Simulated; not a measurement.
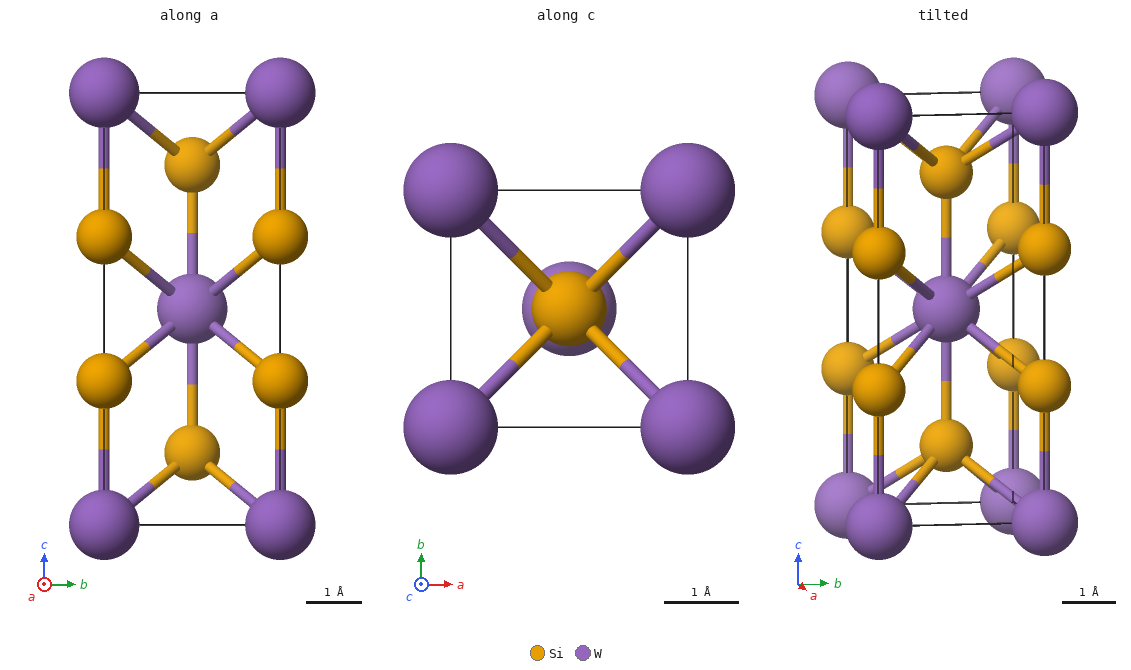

Crystal structure, ball-and-stick style, seen along the a axis, along the c axis and slightly off an axis. Lines trace the edges of the conventional unit cell. Cell: a = 3.212 Å, b = 3.212 Å, c = 7.880 Å, α = 90.00°, β = 90.00°, γ = 90.00°.

Describe the crystal.

The solid is Si$_{2}$W. The lattice is body-centred tetragonal and the space group I4/mmm (No. 139). With Z = 2, the cell contains 4 Si, 2 W. The neighbours of W are ten Si at about 2.6 Å. Some metal-metal contacts may not be counted. The bonds build a three-dimensional framework.

Origin of the cell: a structure as deposited in the Crystallography Open Database. Earlier steps of the study may have refined or changed the cell and positions. An electronic-structure calculation with the program was run on it.

Run time: a run of the PBE single point behind this (3 atoms in its input) took 1.3 s on one thread of Intel Xeon 6975P-C (Granite Rapids), with a peak memory of 0.38 GiB. The host was shared, and the program was a development build.
